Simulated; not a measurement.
Band-structure calculation of FeS2

The run: band-structure calculation of FeS2 (Pnnm, 6 atoms in the cell). Method and program: DFT with r2SCAN, PAW plane waves, no spin polarisation.

The structure derives from an entry of the Crystallography Open Database. Figures and captions count atoms from 1; the log counts them from 0 in places.

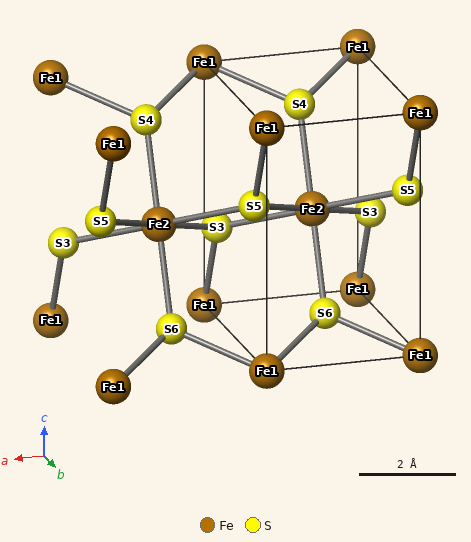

*The input geometry (ball-and-stick view of the cell of the calculation, repeated 2 × 1 × 1, seen at an oblique angle; atoms are numbered from 1 in the order of the input).*

Near neighbours in the crystal (not all of them lie inside the picture): Fe has 6 S at 2.21 to 2.24 Å; S has 3 Fe at 2.21 to 2.24 Å and 1 S at 2.24 Å.

Input:
```yaml
crystal:
  lattice:
    - [3.358443, 0.0, 0.0]
    - [0.0, 4.424774, 0.0]
    - [0.0, 0.0, 5.371516]
  atoms:
    - { symbol: Fe, position: [0.0, 0.0, 0.0] }
    - { symbol: Fe, position: [0.5, 0.5, 0.5] }
    - { symbol: S, position: [0.0, 0.203, 0.375] }
    - { symbol: S, position: [0.5, 0.297, 0.875] }
    - { symbol: S, position: [0.0, 0.797, 0.625] }
    - { symbol: S, position: [0.5, 0.703, 0.125] }
  symmetry: { tolerance: 0.0003 }
kpoints:
  mp_grid: { grid: [8, 6, 5], shift: [0, 0, 0] }
  band_path:
    path:
      - [0.0, 0.0, 0.0]
      - [0.0, 0.5, 0.0]
      - [0.0, 0.5, 0.5]
      - [0.0, 0.0, 0.5]
      - [0.0, 0.0, 0.0]
      - [0.5, 0.0, 0.0]
      - [0.5, 0.5, 0.0]
      - [0.5, 0.5, 0.5]
      - [0.5, 0.0, 0.5]
      - [0.5, 0.0, 0.0]
      - [0.0, 0.5, 0.0]
    npoints: 7
magnetization:
  spin_polarized: false
scf:
  occupations: { method: cold, width: 0.1046 }
  lower_state_search: "off"
  max_iter: 200
hamiltonian:
  pseudopotentials: { kind: paw }
  xc: r2scan
basis:
  ecutwfc: 500
  fft_grid_basis: typed
output:
  forces: true
  stress: true
  eigenvalues: true
  bader: true
  populations: true
  elf: true
  write_potential: true
  volumetric_format: npy
  dos:
    e_range: [-12, 8]
    de: 0.05
    projected: { site_lists: { Fe: [Fe], S: [S] } }
  write_density: true
checkpoint:
  read: saved_state
```

Run on 1 thread of an Arm (aarch64) CPU, shared host.

Launched with:
```bash
dft run input.yaml --threads 1 --pin off --max-ram 2560MiB --backend cpu --events-out ev --progress --plain --runs-dir out
```

Output:
```
Engine: dft, aarch64-unknown-linux-gnu
Pseudopotentials: kind: paw
Pseudopotential: Fe, paw, valence charge 16, recommended cutoff 500 eV (meta_gga), Fe.paw
Pseudopotential: S, paw, valence charge 6, recommended cutoff 500 eV (meta_gga), S.paw
Functional definition: r2SCAN
  parameter k0 = 0.174
  parameter k1 = 0.065
  parameter a1 = 4.9479
  exchange = r2scan_x(k0 = k0, k1 = k1, a1 = a1)
  correlation = r2scan_c
Crystal: 6 atoms, lattice volume = 79.823 Å³
Basis set: ecut = 500 eV, 2015 PW (Γ), exchange–correlation on 100×144×160 points (64 copies of the dense FFT grid, shifted against one another)
Bands: 34, of which v1, the nominal top of the filled ones, is band 28 counted from 1 (27 counted from 0)
Symmetry: 8 space group operations
Space group: Pnnm (ITA 58), of the structure as read, at distance tolerance 1.3e-3 Å
k-points: 60 of 240
Non-local potential: Fe, projectors of the file, l = 0: 3, l = 1: 2, l = 2: 3, l = 3: 1
Non-local potential: S, projectors of the file, l = 0: 2, l = 1: 2, l = 2: 2
PAW form: soft (Blöchl's): semilocal exchange-correlation on the pseudo side does not see the compensation charge
PAW frozen core: Fe, regenerated for the run's functional (the file was generated under x = pbe(κ = 0.804, μ = 0.2195149727645171), c = pbe(β = 0.06672455060314922))
PAW frozen core: S, regenerated for the run's functional (the file was generated under x = pbe(κ = 0.804, μ = 0.2195149727645171), c = pbe(β = 0.06672455060314922))
PAW one-centre angular grid: Fe, 590 points (default); XC on 160 Gauss nodes
PAW one-centre angular grid: S, 302 points (default); XC on 160 Gauss nodes
Initial density: read from a saved state, or passed on in memory by an earlier SCF of this step, an earlier step, the calling program or the single point that the run made first
Initial wavefunctions: pseudopotential atomic-orbital guess
Functional: x = r2scan, c = r2scan; τ floored in thin density (d = 2e-4 eV/Å³)
iter 1 solved again at ethr=2.28e-6 eV; its pass at ethr=3.10e-3 eV (dr2=1.27e-3 eV) is discarded
SCF iter   1: F=—  HF=-12598.098278 eV  |F-HF|=—  |Δ(HF+E_count)|=         —  Δρ=4.50e-3  dr2=1.26e-3  dr2_τ=8.69e-3  ethr=2.28e-6  ⟨swp⟩=2.3  Hψ=12654  notcnv=0
preconditioner: auto → Resta (q_TF=auto, 2.572 Å⁻¹)  ε∞=11.6  [insulator: Δε(μ)=1.369 eV  Ē_g=8.089 eV  σ=0.105 eV  W_gap=1.00  n_scr=20 (ndim 8)  ℏωp=26.3 eV  f_vac=0.000  D(μ)=-0.00/eV (n_scr^D=0)  ε∞_Penn≈11.6]
SCF iter   2: F=—  HF=-12598.136642 eV  |F-HF|=—  |Δ(HF+E_count)|=   3.84e-2  S|Δr|=    0.00e0  Δρ=2.43e-3  dr2=4.66e-4  dr2_τ=7.24e-4  ethr=2.24e-6  ⟨swp⟩=2.0  Hψ=3745  notcnv=0
SCF iter   3: F=—  HF=-12598.139849 eV  |F-HF|=—  |Δ(HF+E_count)|=   3.21e-3  S|Δr|=    0.00e0  Δρ=1.34e-3  dr2=8.83e-4  dr2_τ=1.02e-4  ethr=8.32e-7  ⟨swp⟩=2.0  Hψ=3720  notcnv=0
SCF iter   4: F=—  HF=-12598.140255 eV  |F-HF|=—  |Δ(HF+E_count)|=   4.06e-4  S|Δr|=    0.00e0  Δρ=1.53e-4  dr2=8.23e-6  dr2_τ=1.14e-6  ethr=8.32e-7  ⟨swp⟩=2.9  Hψ=3639  notcnv=0
SCF iter   5: F=—  HF=-12598.140261 eV  |F-HF|=—  |Δ(HF+E_count)|=   5.21e-6  S|Δr|=    0.00e0  Δρ=4.27e-5  dr2=1.51e-6  dr2_τ=3.28e-7  ethr=1.47e-8  ⟨swp⟩=2.0  Hψ=3240  notcnv=0
SCF iter   6: F=-12598.140264 eV  HF=-12598.140263 eV  |F-HF|=4.30e-7  |Δ(HF+E_count)|=   2.66e-6  S|Δr|=    0.00e0  Δρ=1.84e-5  dr2=7.24e-8  dr2_τ=3.83e-8  ethr=1.79e-10  ⟨swp⟩=7.3  Hψ=15018  notcnv=0
SCF 1 converged in 6 iterations: F = -12598.140264 eV  dr2 = 7.24e-8
  greatest PAW one-centre occupation: 1.001 electrons in one spin orbital (limit 2), on the Fe atom at site 1 (counted from 0), in its partial waves of l = 1
NSCF: frozen V_eff on 71 k-points
SCF converged after 6 iterations
Stability not checked: this state was not tested for a lower state beside it, because cold or Methfessel-Paxton smearing, or corrected tetrahedra, fill the levels in a way that the test cannot read (fill_not_monotonic; see scf.lower_state_search)
Free energy (F): -12598.140264 eV
Harris-Foulkes:  -12598.140263 eV  (|F-HF|=4.30e-7)
Internal energy: -12598.140264 eV  (E = F + TS)
E sigma→0 (E₀):  -12598.140264 eV
Fermi energy:    13.395448 eV
Step filling:    the computed levels leave a gap of 1.3712 eV = 13.1 smearing widths at the electron count; against every level under it full and every level over it empty, smearing changes F+E_penalty+E_count by -8.37e-23 meV and its σ→0 estimate by -8.27e-20 meV
--- Per-component energies (eV) ---
  E_band       = -524.374670
  E_kinetic    = 1148.853069
  E_local      = -6127.045022  (includes V_loc(G=0)·N_el)
  E_nonlocal   = 545.346943
  E_hartree    = 2621.190336
  E_xc         = -600.270310
  E_vxc        = -724.339615  (∫ρ·V_xc dr)
  E_paw        = -5188.921034  (= ΣΔE_a)
  E_vpaw       = -651.724334  (= ΣTr[D̂ρ^β])
  E_aug_tail   = 0.000509  (compensation charges beyond the density's cutoff)
  E_vtau       = 42.138872  (kinetic-family band-sum trace: ∫τ·v_τ [+ j·A + Jᵃ·Aᵃ] dr)
  E_ewald      = -4996.276739
  E_core_change = -1.018017  (= ΣΔE_core)
  E_smearing   = 0.000000  (= −TS)
  E_closure    = 0.000000  (closes the sum)
  Σ components = -12598.140264   (vs F -12598.140264, Δ=0.00e0)
--- Forces (eV/Å), atoms counted from 1 ---
  atom   1  Fe     0.00000000    -0.00000000    -0.00000000
  atom   2  Fe     0.00000000     0.00000000     0.00000000
  atom   3  S     -0.00000000    -0.10293772     0.20446945
  atom   4  S      0.00000000     0.10293772     0.20446945
  atom   5  S      0.00000000     0.10293772    -0.20446945
  atom   6  S      0.00000000    -0.10293772    -0.20446945
  max |Σ_I F_I| component: 5.55e-17 eV/Å
--- Stress (GPa, compression-positive) ---
        2.464205       0.000000       0.000000
        0.000000       1.159848       0.000000
        0.000000       0.000000       2.585365
  P = ⅓ Tr σ = 2.0698 GPa (20.698 kbar)
--- Band table (eV; the first three rows and the last of 60) ---
  k-point 0: bands = ["-76.9792", "-76.9790", "-41.8507", "-41.8491", "-41.7001", "-41.6999", "-41.6674", "-41.6663", "-4.9318", "-2.3904", "-0.4213", "0.3587", "4.6784", "6.2586", "6.8900", "7.5421", "8.3802", "8.4042", "8.9179", "9.1292", "9.1448", "11.1279", "11.1990", "11.5384", "11.6273", "11.8191", "11.8632", "12.2629", "14.0698", "14.4742", "15.6996", "16.2099", "16.5388", "16.8503"]
  k-point 1: bands = ["-76.9792", "-76.9790", "-41.8505", "-41.8492", "-41.7001", "-41.6999", "-41.6673", "-41.6664", "-4.7658", "-2.7981", "-0.1924", "0.3567", "4.7472", "6.4688", "6.5703", "7.7465", "7.8576", "8.4389", "8.8547", "9.2350", "9.8751", "10.6371", "11.3168", "11.6216", "11.6433", "11.9688", "12.0289", "12.0882", "14.0069", "14.3468", "15.6909", "16.0636", "16.0769", "16.4338"]
  k-point 2: bands = ["-76.9791", "-76.9791", "-41.8501", "-41.8496", "-41.7000", "-41.7000", "-41.6670", "-41.6667", "-4.2890", "-3.5747", "0.1357", "0.3114", "5.0113", "5.6193", "7.1543", "7.5295", "8.5249", "8.5448", "8.7037", "9.5400", "9.7172", "10.0191", "11.4582", "11.6566", "11.7348", "11.7354", "12.2064", "12.3212", "14.0492", "14.1473", "15.5105", "15.5806", "15.9664", "16.1712"]
  k-point 59: bands = ["-76.9786", "-76.9786", "-41.8491", "-41.8491", "-41.6984", "-41.6984", "-41.6800", "-41.6800", "-2.5654", "-2.5654", "-0.4910", "-0.4910", "5.1227", "5.1227", "5.3939", "5.3939", "8.7706", "8.7706", "8.9727", "8.9727", "9.7322", "9.7322", "11.2820", "11.2820", "11.9471", "11.9471", "12.1833", "12.1833", "14.5643", "14.5643", "15.0528", "15.0528", "16.0144", "16.0144"]
--- Löwdin populations: 6 sites ---
  site symbol       q [e]
     0     Fe     15.6902
     1     Fe     15.6902
     2      S      5.9965
     3      S      5.9965
     4      S      5.9965
     5      S      5.9965
  spilling = 0.011309 (of n_electrons = 56.000000)
--- Bader charges: 6 sites ---
  site symbol  charge [e]  shift [e]
     0     Fe      0.7991     0.0035
     1     Fe      0.7991     0.0035
     2      S     -0.3996     0.0017
     3      S     -0.3996     0.0017
     4      S     -0.3996     0.0017
     5      S     -0.3995     0.0017
  estimated error of the sums over rays = 7.0e-4 e
```

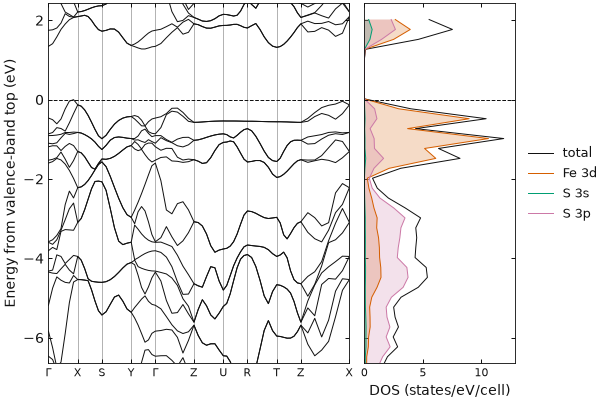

*Band structure along Γ–X–S–Y–Γ–Z–U–R–T–Z–X and density of states (projected on Löwdin-orthogonalised atomic shells), with energies from the valence-band top.*

There is a gap of 1.28 eV on this path, indirect, from between Γ and X to between Y and Γ.

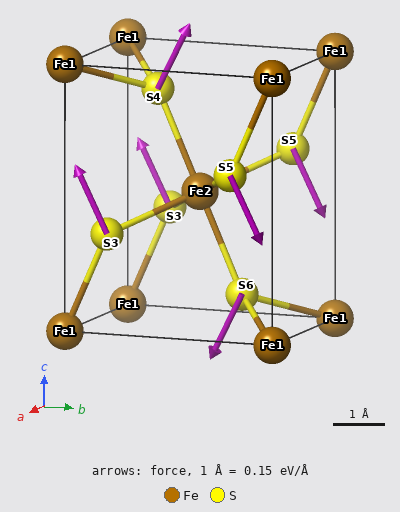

*Forces on the atoms as pink arrows (ball-and-stick view of the cell of the calculation, seen slightly off an axis; atoms are numbered from 1 in the order of the input).*

The largest act on all 4 S atoms (0.23 eV/Å). The geometry is not a stationary point of this energy.

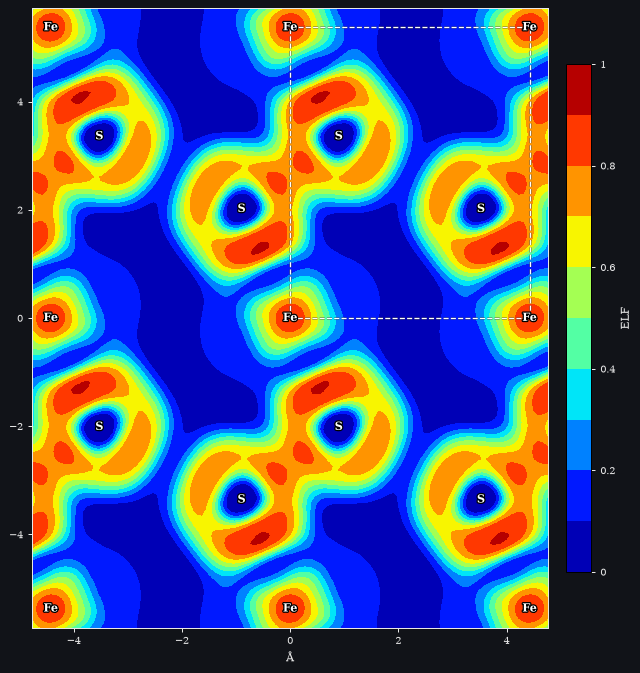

*ELF on the (001) plane of the conventional cell.*

The section cuts through Fe and S sites. Fe–S (2.21 Å): the ELF is about 0.55 at the midpoint. The strong features right at Fe lie inside the PAW spheres (semicore, d or f shells) and say nothing about bonding. The fields are those of the smooth PAW valence density.

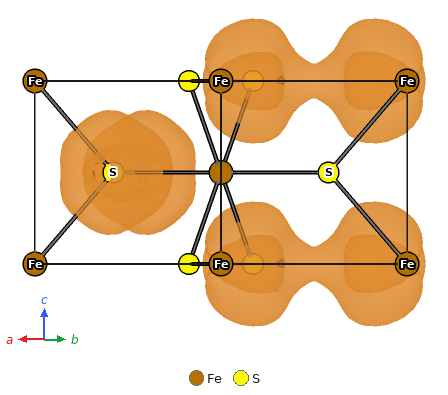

*Isosurface of the ELF at 0.7 (orange), seen along [110]. Core shells and regions of very low density are left out. Sticks mark near contacts. The outline is the cell set on symmetry axes.*

Values along some short contacts: Fe–S (2.21 Å): the ELF is about 0.55 at the midpoint. S–S (2.24 Å): the ELF peaks at about 0.85 between the atoms (localised, shared-pair bonding).

Summary:

| quantity | value |
| --- | --- |
| outcome | converged |
| space group (tolerance 0.01 Å) | Pnnm (58) |
| electrons treated | 56 |
| free energy | −12598.1403 eV |
| Fermi energy | 13.395 eV |
| gap on the k-point mesh | 1.37 eV |
| pressure | 2.07 GPa |
| largest force (length of the vector) | 0.229 eV/Å |
| wall time | 86 s |
| peak memory | 0.58 GiB |
